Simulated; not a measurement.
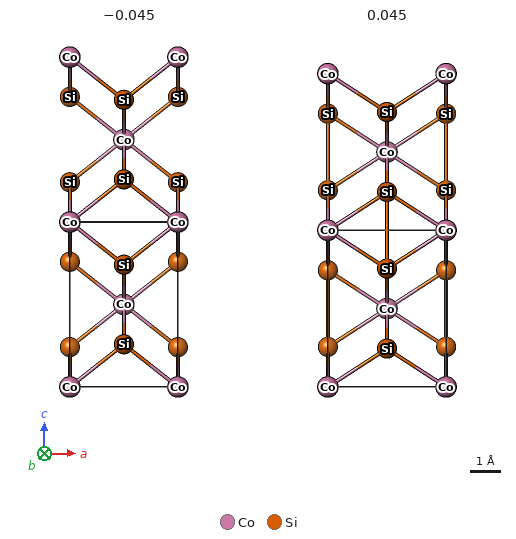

Crystalline CoSi₂ (set up in Fm-3m), under uniaxial strain along a (b, c and atoms relaxed), with energies (extrapolated to zero smearing) counted from the relaxed crystal, which is the row at zero; the cubic crystal is set up in a tetragonal cell with a = a(cubic)/√2 and c = a(cubic). The picture shows the first and the last member. A ball-and-stick model of the cell of the calculation, repeated 1 × 1 × 2 with one cell outlined, seen along the b axis.

Computed with an electronic-structure code: DFT PBE, scalar-relativistic, plane waves, PAW. (plane-wave cutoff 420 eV; k-point mesh 10 × 10 × 8; occupations gaussian; smearing width 0.1 eV; no spin polarisation; force threshold 0.008 eV/Å)

| strain | energy (meV/atom) | a (Å) | b (Å) | c (Å) |
| --- | --- | --- | --- | --- |
| −0.045 | 13.72 | 3.619 | 3.807 | 5.523 |
| −0.03 | 6.39 | 3.676 | 3.798 | 5.464 |
| −0.015 | 1.45 | 3.733 | 3.792 | 5.412 |
| 0.0 | 0.00 | 3.790 | 3.790 | 5.360 |
| 0.015 | 1.97 | 3.847 | 3.782 | 5.323 |
| 0.03 | ? | ? | ? | ? |
| 0.045 | 17.29 | 3.961 | 3.782 | 5.246 |

Q: Estimate the missing row from the others, and compare with the calculation.

A: A parabola through three neighbouring rows (0.0, 0.015, 0.045) gives, with Lagrange weights, (−0.3333)(0.00) + (1.0000)(1.97) + (0.3333)(17.29) = 7.73 meV/atom. The calculation gives 7.65 meV/atom (a = 3.904 Å, b = 3.782 Å, c = 5.283 Å). The estimate is 0.08 meV/atom too high. From the first member to the last: Si–Si 2.858 → 2.565 Å, Co–Si 2.306 → 2.359 Å, Co–Si 2.324 → 2.318 Å.

The whole series:

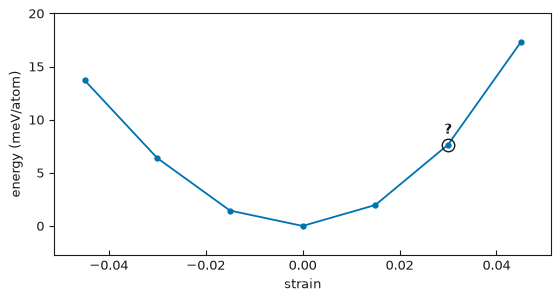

Wall time of the runs with 6 atoms in the input, where recorded: PBE single point, 13 s on one thread of Arm Neoverse V2; PBE cell relaxation (6 runs), 4.4 to 7 min each on one thread of Intel Xeon at 2.5 GHz (Skylake/Cascade Lake). Launch command: `dft run input.yaml --threads 1 --pin off --max-ram 2560MiB --backend cpu --events-out ev --progress --plain --runs-dir out`. The times give a sense of scale, and aren't a controlled comparison. The hosts were shared, so the times are rough. The program was a development build.
